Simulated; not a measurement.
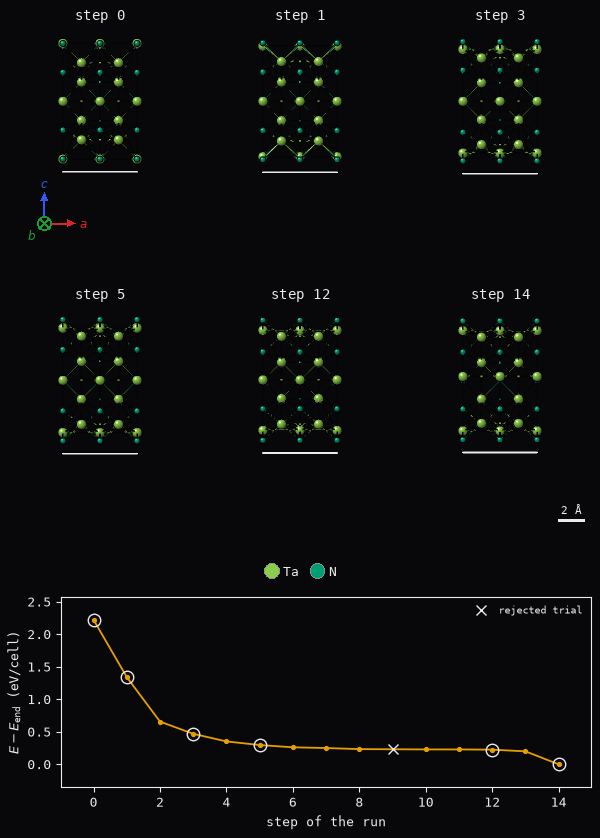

Frames of a relaxation of a slab of composition TaN (cut from the P6/mmm phase), marked on the history of the run. Style: ball-and-stick. Shown: the 2 × 1 repeat of the cell, outlined in the plane, without the vacuum, along the b axis.

Case: (1 0 0) slab, atoms relaxed. The slab is the (1 0 0) face of TaN.

These are results of an electronic-structure code, DFT PBE, scalar-relativistic, plane waves, PAW, not measurements. (plane-wave cutoff 420 eV; k-point mesh 12 × 7 × 1; occupations gaussian; smearing width 0.1 eV; no spin polarisation; dipole correction; atoms relaxed in a fixed cell; force threshold 0.02 eV/Å; at most 60 steps)

### What happens along the run?

The run was cut off at its time limit before the relaxation converged, so the last structure is only a point on the way. The atom that moves furthest relative to the layer's centre is a Ta atom (0.65 Å along the normal (−c)). Largest moves by element: Ta 0.65 Å, N 0.13 Å. The cell doesn't change. Near-neighbour distances that change, for instance: Ta–Ta 3.372 → 3.973 Å, Ta–Ta 3.372 → 2.893 Å, N–Ta 2.632 → 2.153 Å, Ta–Ta 3.372 → 3.054 Å. Bond angles that change, for instance: Ta–N–Ta 180.0° → 147.7°, Ta–N–Ta 180.0° → 150.0°, Ta–N–Ta 180.0° → 165.7°. After 13 accepted moves (14 points after the start) the energy has fallen by 2.222 eV per cell of the calculation. The largest force component goes from 2.2 to 1.2 eV/Å. The line search rejected the trial step at point 9 of the run, counted from 0. The run took 51 min on 1 thread of Intel(R) Xeon(R) Processor @ 2.50GHz (Skylake/Cascade Lake) (shared host), peak memory 1 GiB. From step 0 to 1: Ta atoms move most (0.20 Å), energy −0.881 eV per cell of the calculation. From step 1 to 3: Ta atoms move most (0.28 Å), energy −0.871 eV per cell of the calculation. From step 3 to 5: N atoms move most (0.08 Å), energy −0.172 eV per cell of the calculation. From step 5 to 12: N atoms move most (0.19 Å), energy −71.2 meV per cell of the calculation. From step 12 to 14: a Ta atom moves most (0.27 Å), energy −0.226 eV per cell of the calculation.

```csv
step,"E − E(0), meV/atom","largest force component, eV/Å",note
0,0.00,2.1615,
1,-62.92,1.1575,
2,-111.77,1.1672,
3,-125.15,0.8807,
4,-133.52,0.4179,
5,-137.47,0.2919,
6,-139.97,0.1202,
7,-140.78,0.1414,
8,-141.95,0.1437,
9,-141.90,0.1669,rejected
10,-142.30,0.0506,
11,-142.32,0.0547,
12,-142.55,0.2141,
13,-144.40,0.5902,
14,-158.69,1.2499,
```
